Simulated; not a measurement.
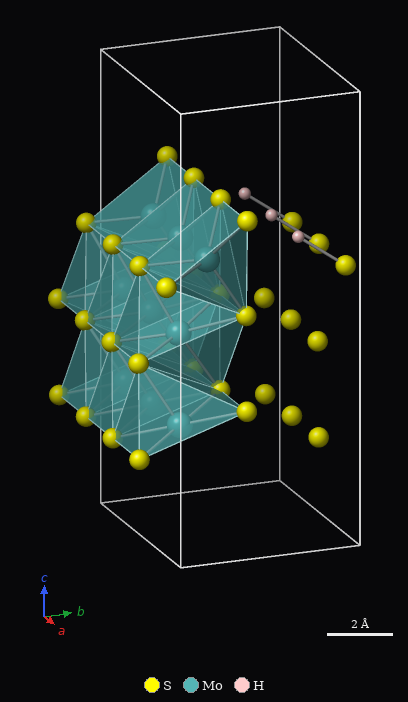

Figure 1. The structure as given in the input (polyhedral view of the 3 × 1 repeat of the cell, with the vacuum cut short, seen slightly off an axis; polyhedra are completed across the faces of the cell). An atom can appear more than once, as a periodic image.

## What a change does: geometry relaxation on Mo3HS6

System: Mo3HS6 (slab, 10 atoms in the cell).
Method of the first run: DFT PBEsol, scalar-relativistic, plane waves, PAW, no spin polarisation.

The structure derives from an entry of the Crystallography Open Database. The input holds or restrains some coordinates. Text and figures count atoms from 1; the logs count them from 0 in places.

**The input, the first run**
```yaml
crystal:
  lattice:
    - [3.1204068985, 0.0, 0.0]
    - [-1.5602034492, 6.1523257957, 0.0]
    - [0.0, 0.0, 25.6597815141]
  atoms:
    - { symbol: S, position: [0.8927216587, 0.7854433174, 0.3312576919] }
    - { symbol: Mo, position: [0.532155393, 0.0643107859, 0.3568487551] }
    - { symbol: S, position: [0.1715891272, 0.3431782543, 0.3824398182] }
    - { symbol: S, position: [0.4248770516, 0.8497541032, 0.4354374436] }
    - { symbol: Mo, position: [0.0634283179, 0.1268429315, 0.4560351157] }
    - { symbol: S, position: [0.7047428115, 0.4094654124, 0.4861970894] }
    - { symbol: S, position: [0.9628665561, 0.9257405526, 0.5411345583] }
    - { symbol: Mo, position: [0.6028601598, 0.205722103, 0.5588565878] }
    - { symbol: S, position: [0.1730160878, 0.3460381128, 0.6172031673] }
    - { symbol: H, position: [0.8396827545, 0.6793714461, 0.5797905338] }
basis:
  ecutwfc: 420
kpoints:
  mp_grid: { grid: [10, 5, 1] }
hamiltonian:
  xc: pbesol
scf:
  occupations: { method: gaussian, width: 0.1 }
output:
  forces: true
  eigenvalues: true
relax:
  adjacent_minimum: "off"
  f_tol: 0.02
  max_steps: 25
  constraints: [{ sites: [0, 1, 2, 3, 4, 5, 6, 7, 8] }, { site: 9, fix: xy }]
efield:
  axis: 3
  dipole_correction: true
  ramp_width: 0.04
```

Command:
```bash
dft run input.yaml --threads 4 --pin off --max-ram 10240MiB --backend cpu --events-out ev --progress --plain --runs-dir out
```

Hardware: 4 threads of Intel Xeon @ 2.50GHz (Skylake/Cascade Lake), 32 GiB of memory available, shared host.

**Output, shortened to warnings, some set-up lines, iterations and results (the first run)**
```
Warning: the atoms were moved onto the symmetric positions of the space group found under crystal.symmetry.tolerance 1.0e-5 (fractional; no operation is sought that the atoms, as they stand in a round, miss by more than twice it, and no atom is moved by as much as it), and the run uses the moved positions. Before a round's move an operation carried an atom to 5.91e-5 Å from where it should land, …
Warning: crystal.symmetry: narrowed to the stabiliser of the k-point mesh — unitary ops 2 → 1; excluded 1 operation that carries a point of the 10×5×1 mesh (shift [0, 0, 0]) off the mesh (the run samples exactly the mesh kpoints.mp_grid names, as under crystal.symmetry.detect: false, and its converged state has the mesh's symmetry, not the crystal's; ε∞, the Born charges and the force constants …
Basis set: ecut = 420 eV, 9633 PW (Γ), exchange–correlation on 48×90×360 points (8 copies of the dense FFT grid, shifted against one another)
Symmetry: 1 space group operations
k-points: 26 of 50 (time reversal used)
Initial density: superposition of atomic densities (neutral atoms: chi_scale 0, normalization atom), corrected by the library's trained network
[...]
SCF iter   1: F=—  HF=-20020.508948 eV  |F-HF|=—  |Δ(HF+E_count)|=         —  Δρ=6.55e-3  dr2=9.07e-1  ethr=1.77e-3  p=-0.035 e·Å  D=-1.29e-2 V/Å  ΔV_dip=0.33 eV  …
SCF iter   2: F=—  HF=-20020.615634 eV  |F-HF|=—  |Δ(HF+E_count)|=   1.07e-1  Δρ=1.08e-2  dr2=3.75e0  ethr=1.15e-3  p=-0.056 e·Å  D=-2.07e-2 V/Å  ΔV_dip=0.53 eV  …
SCF iter   3: F=—  HF=-20020.462039 eV  |F-HF|=—  |Δ(HF+E_count)|=   1.54e-1  Δρ=2.99e-3  dr2=2.19e-1  ethr=1.15e-3  p=-0.035 e·Å  D=-1.29e-2 V/Å  ΔV_dip=0.33 eV  …
SCF iter   4: F=—  HF=-20020.454499 eV  |F-HF|=—  |Δ(HF+E_count)|=   7.54e-3  Δρ=5.62e-4  dr2=6.81e-3  ethr=2.77e-4  p=-0.036 e·Å  D=-1.32e-2 V/Å  ΔV_dip=0.34 eV  …
SCF iter   5: F=—  HF=-20020.453536 eV  |F-HF|=—  |Δ(HF+E_count)|=   9.63e-4  Δρ=2.03e-4  dr2=5.06e-4  ethr=8.62e-6  p=-0.037 e·Å  D=-1.37e-2 V/Å  ΔV_dip=0.35 eV  …
[... 78 lines ...]
SCF iter   6: F=—  HF=-20020.983028 eV  |F-HF|=—  |Δ(HF+E_count)|=   2.01e-7  Δρ=9.74e-6  dr2=6.82e-7  ethr=3.33e-9  p=-0.045 e·Å  D=-1.64e-2 V/Å  ΔV_dip=0.42 eV  …
SCF iter   7: F=—  HF=-20020.983028 eV  |F-HF|=—  |Δ(HF+E_count)|=   2.36e-7  Δρ=4.43e-6  dr2=1.79e-7  ethr=8.64e-10  p=-0.045 e·Å  D=-1.64e-2 V/Å  ΔV_dip=0.42 eV  …
SCF iter   8: F=-20020.983028 eV  HF=-20020.983028 eV  |F-HF|=1.41e-8  |Δ(HF+E_count)|=   3.77e-8  Δρ=1.38e-6  dr2=2.30e-8  ethr=1.27e-10  p=-0.045 e·Å  D=-1.64e-2 V/Å  …
SCF 11 converged in 8 iterations: F = -20020.983028 eV  dr2 = 2.30e-8
relax step  11: F+E_penalty+E_count = -20020.98302834 eV  Δ(F+E_penalty+E_count) = -2.232e-4 eV  max|allowed force component| = 4.934e-3 eV/Å  Δτ_max = 0.0450 Å  (8 SCF …
SCF converged after 8 iterations
Free energy (F): -20020.983028 eV
Harris-Foulkes:  -20020.983028 eV  (|F-HF|=1.41e-8)
Internal energy: -20020.945916 eV  (E = F + TS)
E sigma→0 (E₀):  -20020.964472 eV
Entropy (-TS):   -0.037112 eV (-3.711 meV/atom)
Fermi energy:    0.232678 eV
Dipole field:    D = -0.016475 V/Å  (p = -0.044851 e·Å, saw-weighted, corrected)
Work function:   Φ+ = 5.3387 eV   Φ− = 4.9159 eV
Levels:          The Fermi level and band energies are counted from a zero that moves with the ramp; work functions are not
--- Per-component energies (eV) ---
  E_band       = -1309.500064
  E_kinetic    = 1978.445429
  E_local      = -65280.353304  (includes V_loc(G=0)·N_el)
  E_nonlocal   = 608.317953
  E_hartree    = 31534.732589
  E_xc         = -1131.141427
  E_vxc        = -1218.934862  (∫ρ·V_xc dr)
  E_paw        = -12937.101055  (= ΣΔE_a)
  E_vpaw       = -466.036622  (= ΣTr[D̂ρ^β])
  E_aug_tail   = -0.000792  (compensation charges beyond the density's cutoff)
  E_efield     = 0.000369  (sawtooth field / dipole correction)
  E_vefield    = -0.412646  (∫n·V_field dr)
  E_ewald      = 25205.154727
  E_core_change = 0.999594  (= ΣΔE_core)
  E_smearing   = -0.037112  (= −TS)
  E_closure    = -0.000000  (closes the sum)
  Σ components = -20020.983028   (vs F -20020.983028, Δ=0.00e0)
--- Forces (eV/Å), atoms counted from 1 ---
  atom   1  S     -0.00012877     1.62667827    -0.56876057
  atom   2  Mo    -0.00126782    -2.84978992     2.77446237
  atom   3  S      0.00076649     0.82643277    -1.46339771
  atom   4  S     -0.00017037     0.35365743    -1.30389568
  atom   5  Mo     0.00227900    -0.06638700     0.53254752
  atom   6  S     -0.00145290     1.00444145     0.12718405
  atom   7  S     -0.00076838    -0.56362025    -0.15354651
  atom   8  Mo     0.00162611    -0.70428562     0.15033825
  atom   9  S     -0.00151469     0.01237951    -0.08995712
  atom  10  H      0.00063199     0.36045915    -0.00493447
  max |Σ_I F_I| component: 4.01e-5 eV/Å
--- Relaxed structure (11 steps of the walk, 11 accepted, 0 SCFs on fresh bases) ---
  F+E_penalty+E_count = -20020.98302834 eV   max|allowed force component| = 4.934e-3 eV/Å
  atoms:
    - { symbol: S, position: [0.8927222995499999, 0.7854433173999998, 0.3312576919] }
    - { symbol: Mo, position: [0.5321560338, 0.06431078589999999, 0.3568487551] }
    - { symbol: S, position: [0.171589768, 0.3431782543, 0.38243981819999995] }
    - { symbol: S, position: [0.42487769245, 0.8497541031999999, 0.4354374435999999] }
    - { symbol: Mo, position: [0.0634221066, 0.1268429315, 0.45603511569999994] }
    - { symbol: S, position: [0.70473334705, 0.4094654123999999, 0.48619708939999995] }
[...]
```

The input of the second run differs as follows (lines with − go, lines with + come):
```diff
+  symmetry: { detect: false }
-  mp_grid: { grid: [10, 5, 1] }
+  mp_grid: { grid: [10, 5, 1], shift: [0.5, 0.5, 0.0] }
```

What does this change do to the results?

The free energy of the second run is 0.05 meV per atom lower, which measures how much it depends on this numerical setting. The SCF takes 62 iterations over all geometry steps against 66. The irreducible k-points go from 26 to 25.

**Output, shortened to warnings, some set-up lines, iterations and results (the second run)**
```
Basis set: ecut = 420 eV, 9633 PW (Γ), exchange–correlation on 48×90×360 points (8 copies of the dense FFT grid, shifted against one another)
Symmetry: 1 space group operations
k-points: 25 of 50 (time reversal used)
Initial density: superposition of atomic densities (neutral atoms: chi_scale 0, normalization atom), corrected by the library's trained network
[...]
SCF iter   1: F=—  HF=-20020.498347 eV  |F-HF|=—  |Δ(HF+E_count)|=         —  Δρ=6.55e-3  dr2=1.03e0  ethr=1.77e-3  p=-0.035 e·Å  D=-1.29e-2 V/Å  ΔV_dip=0.33 eV  …
SCF iter   2: F=—  HF=-20020.517174 eV  |F-HF|=—  |Δ(HF+E_count)|=   1.88e-2  Δρ=6.68e-3  dr2=1.79e0  ethr=1.30e-3  p=-0.060 e·Å  D=-2.19e-2 V/Å  ΔV_dip=0.56 eV  …
SCF iter   3: F=—  HF=-20020.437797 eV  |F-HF|=—  |Δ(HF+E_count)|=   7.94e-2  Δρ=1.08e-3  dr2=4.00e-2  ethr=1.30e-3  p=-0.036 e·Å  D=-1.31e-2 V/Å  ΔV_dip=0.33 eV  …
SCF iter   4: F=—  HF=-20020.438320 eV  |F-HF|=—  |Δ(HF+E_count)|=   5.23e-4  Δρ=4.01e-4  dr2=3.57e-3  ethr=5.06e-5  p=-0.037 e·Å  D=-1.36e-2 V/Å  ΔV_dip=0.35 eV  …
SCF iter   5: F=—  HF=-20020.437841 eV  |F-HF|=—  |Δ(HF+E_count)|=   4.79e-4  Δρ=1.27e-4  dr2=2.29e-4  ethr=4.52e-6  p=-0.038 e·Å  D=-1.41e-2 V/Å  ΔV_dip=0.36 eV  …
[... 74 lines ...]
SCF iter   5: F=—  HF=-20020.983516 eV  |F-HF|=—  |Δ(HF+E_count)|=   6.48e-7  Δρ=1.29e-5  dr2=1.32e-6  ethr=9.00e-9  p=-0.044 e·Å  D=-1.63e-2 V/Å  ΔV_dip=0.42 eV  …
SCF iter   6: F=—  HF=-20020.983516 eV  |F-HF|=—  |Δ(HF+E_count)|=   2.61e-7  Δρ=6.25e-6  dr2=2.81e-7  ethr=1.67e-9  p=-0.044 e·Å  D=-1.63e-2 V/Å  ΔV_dip=0.42 eV  …
SCF iter   7: F=-20020.983516 eV  HF=-20020.983516 eV  |F-HF|=1.37e-9  |Δ(HF+E_count)|=   1.27e-7  Δρ=2.61e-6  dr2=6.20e-8  ethr=1.27e-10  p=-0.044 e·Å  D=-1.63e-2 V/Å  …
SCF 11 converged in 7 iterations: F = -20020.983516 eV  dr2 = 6.20e-8
relax step  11: F+E_penalty+E_count = -20020.98351595 eV  Δ(F+E_penalty+E_count) = -2.515e-4 eV  max|allowed force component| = 3.002e-3 eV/Å  Δτ_max = 0.0416 Å  (7 SCF …
SCF converged after 7 iterations
Free energy (F): -20020.983516 eV
Harris-Foulkes:  -20020.983516 eV  (|F-HF|=1.37e-9)
Internal energy: -20020.947947 eV  (E = F + TS)
E sigma→0 (E₀):  -20020.965731 eV
Entropy (-TS):   -0.035569 eV (-3.557 meV/atom)
Fermi energy:    0.227429 eV
Dipole field:    D = -0.016325 V/Å  (p = -0.044442 e·Å, saw-weighted, corrected)
Work function:   Φ+ = 5.3418 eV   Φ− = 4.9229 eV
Levels:          The Fermi level and band energies are counted from a zero that moves with the ramp; work functions are not
--- Per-component energies (eV) ---
  E_band       = -1309.487050
  E_kinetic    = 1978.402120
  E_local      = -65280.195182  (includes V_loc(G=0)·N_el)
  E_nonlocal   = 608.323064
  E_hartree    = 31534.671485
  E_xc         = -1131.129987
  E_vxc        = -1218.920169  (∫ρ·V_xc dr)
  E_paw        = -12937.100656  (= ΣΔE_a)
  E_vpaw       = -466.036932  (= ΣTr[D̂ρ^β])
  E_aug_tail   = -0.000791  (compensation charges beyond the density's cutoff)
  E_efield     = 0.000363  (sawtooth field / dipole correction)
  E_vefield    = -0.408879  (∫n·V_field dr)
  E_ewald      = 25205.082044
  E_core_change = 0.999594  (= ΣΔE_core)
  E_smearing   = -0.035569  (= −TS)
  E_closure    = 0.000000  (closes the sum)
  Σ components = -20020.983516   (vs F -20020.983516, Δ=0.00e0)
--- Forces (eV/Å), atoms counted from 1 ---
  atom   1  S      0.00028939     1.61392974    -0.56961347
  atom   2  Mo    -0.00032741    -2.85006997     2.75218547
  atom   3  S     -0.00006829     0.83709005    -1.43174577
  atom   4  S      0.00051533     0.35433266    -1.30251643
  atom   5  Mo    -0.00046517    -0.08008371     0.53216919
  atom   6  S     -0.00002282     1.02809509     0.10703570
  atom   7  S      0.00074995    -0.54693413    -0.13174766
  atom   8  Mo     0.00016410    -0.69443428     0.14146599
  atom   9  S     -0.00045563    -0.00775618    -0.09421478
  atom  10  H     -0.00037939     0.34585197    -0.00300174
  max |Σ_I F_I| component: 2.12e-5 eV/Å
--- Relaxed structure (11 steps of the walk, 11 accepted, 0 SCFs on fresh bases) ---
  F+E_penalty+E_count = -20020.98351595 eV   max|allowed force component| = 3.002e-3 eV/Å
  atoms:
    - { symbol: S, position: [0.8927216587, 0.7854433174, 0.3312576919] }
    - { symbol: Mo, position: [0.532155393, 0.0643107859, 0.3568487551] }
    - { symbol: S, position: [0.17158912720000002, 0.3431782543, 0.38243981819999995] }
    - { symbol: S, position: [0.4248770516, 0.8497541031999999, 0.4354374435999999] }
    - { symbol: Mo, position: [0.0634283179, 0.12684293149999998, 0.45603511569999994] }
    - { symbol: S, position: [0.7047428114999998, 0.40946541239999995, 0.48619708939999995] }
[...]
```

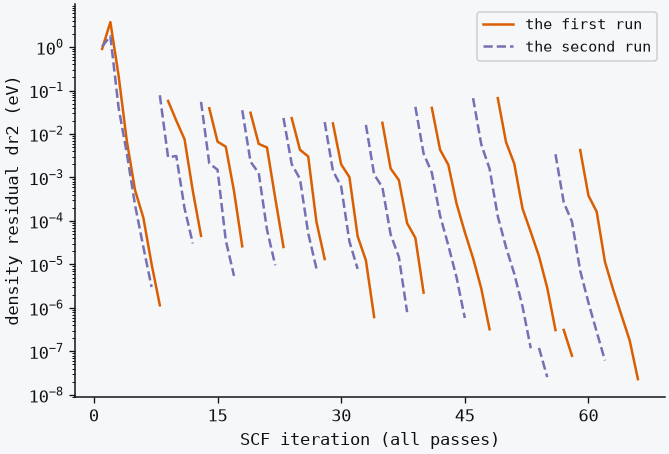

Figure 2. Convergence of the two runs: density residual dr2 against the SCF iteration. A break in a curve parts two SCF passes. The first run takes 66 iterations in all, and the second run takes 62.

**The two runs side by side**

| quantity | the first run | the second run |
| --- | --- | --- |
| outcome | converged | converged |
| free energy per atom (eV) | −2002.0983 | −2002.0984 |
| energy per atom, smearing taken to zero (eV) | −2002.0964 | −2002.0966 |
| gap on the mesh (eV) | 0.00 | 0.00 |
| work function (eV) | 5.34 | – |
| largest force (eV/Å) | 3.977 | 3.962 |
| SCF iterations | 66 | 62 |
| irreducible k-points | 26 | 25 |
| wall time (shared host) | 2.4 min | 2.4 min |

For both runs: The cell holds an odd number of electrons but the run has no spin polarisation. For the first run: Warnings: the structure was made exactly symmetric; the k-point mesh lowers the symmetry that the run can use.
